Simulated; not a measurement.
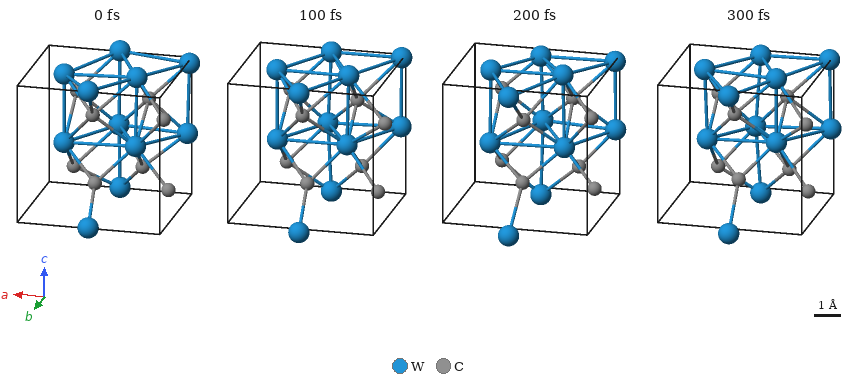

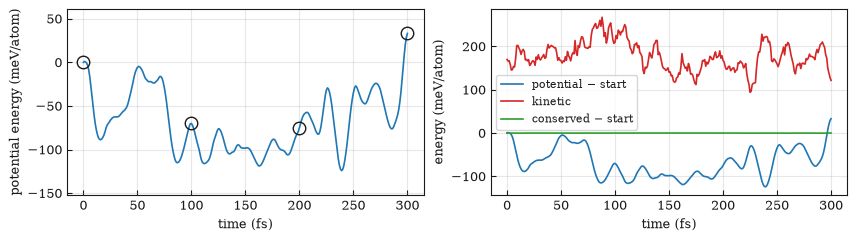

First-principles dynamics of a 16-atom cell of WC, 300 fs long. It starts from the last geometry of an earlier run, with fresh velocities. Frames and the history of the run. The picture is a ball-and-stick view of the simulation cell, seen from a free direction. Bonds to atoms that aren't drawn are left out.

Method: DFT PBE, scalar-relativistic, plane waves, PAW. Set-up: plane-wave cutoff 420 eV; k-point mesh 2 × 2 × 2; Fermi-Dirac smearing 0.17 eV; low-accuracy preset; volume 1.05 times that of the reference cell; Langevin thermostat and barostat (NPT); set temperature 1400 K; time step 1 fs; friction 0.02 per fs; target pressure 0 GPa.

Input
```yaml
accuracy: low
crystal:
  lattice:
    - [-2.900765, -5.024272, 0.0]
    - [4.351147, -2.512136, 0.0]
    - [0.0, 0.0, 5.694056]
  atoms:
    - { symbol: W, position: [0.77951637, 0.50946884, -0.03939082] }
    - { symbol: C, position: [0.52512698, 0.69041042, 0.23730445] }
    - { symbol: W, position: [0.7794296, 0.51595045, 0.46223318] }
    - { symbol: C, position: [0.5376546, 0.70027746, 0.73823598] }
    - { symbol: W, position: [0.50325313, -0.00361166, 0.00285234] }
    - { symbol: C, position: [0.29630607, 0.21257945, 0.23615196] }
    - { symbol: W, position: [0.50575529, 0.01514752, 0.46710763] }
    - { symbol: C, position: [0.26477867, 0.15299363, 0.72104205] }
    - { symbol: W, position: [0.2730521, 0.4960729, -0.02381105] }
    - { symbol: C, position: [0.01483949, 0.66260588, 0.22399601] }
    - { symbol: W, position: [0.27230604, 0.54524916, 0.48653259] }
    - { symbol: C, position: [0.04102088, 0.69309259, 0.74572795] }
    - { symbol: W, position: [0.01082953, 0.01918949, -0.03865782] }
    - { symbol: C, position: [0.7798042, 0.20883085, 0.19858976] }
    - { symbol: W, position: [0.0186434, 0.05073966, 0.45693685] }
    - { symbol: C, position: [0.76117322, 0.19472412, 0.74678013] }
basis:
  ecutwfc: 420.0
kpoints:
  mp_grid: { grid: [2, 2, 2] }
hamiltonian:
  xc: pbe
scf:
  occupations: { method: fermi_dirac, width: 0.17 }
  lower_state_search: "off"
md:
  timestep: 1
  n_steps: 300
  ensemble: npt_langevin
  temperature: 1400.0
  initial_velocities: maxwell_boltzmann
  seed: 17688
  friction: 0.02
  pressure: 0.0
  fix_cell: [shape]
```

Launched with:
```bash
dft run input.yaml --threads 1 --pin off --max-ram 3072MiB --backend cpu --events-out ev --progress --plain --runs-dir out
```

What happens in this trajectory?

Answer. Root-mean-square distances from the starting positions over the second half, with the common drift of all atoms taken out: C 0.22 Å, W 0.19 Å. That is small against the typical shortest distance between atoms in the first frame, about 2.1 Å: the atoms vibrate about their sites and the arrangement holds. The mean temperature in the second half is 1257 K (standard deviation 213 K). The potential energy still changes at the end, so equilibrium isn't shown. The potential energy in the second half lies on average 70.3 meV per atom below the first frame. The mean pressure there is 0.2 GPa. The volume ends +2.2 % from the start. The conserved quantity stays between −0.24 and 0.17 meV per atom of its start. A straight-line fit has a slope that amounts to −0.0041 meV per atom over 300 fs (under 0.1 % of the mean kinetic energy), and the ripple about it is 0.3 % of the kinetic energy's fluctuation. With a drift under 2 % and a ripple under 7 %, the integration is accurate.

Limits of the set-up: the k-point mesh may be coarse for a cell with partly filled bands; the program's low-accuracy preset was used.

The run took 17 min on 1 thread of Intel(R) Xeon(R) Platinum 8488C (Sapphire Rapids) (shared host), peak memory 0.71 GiB.
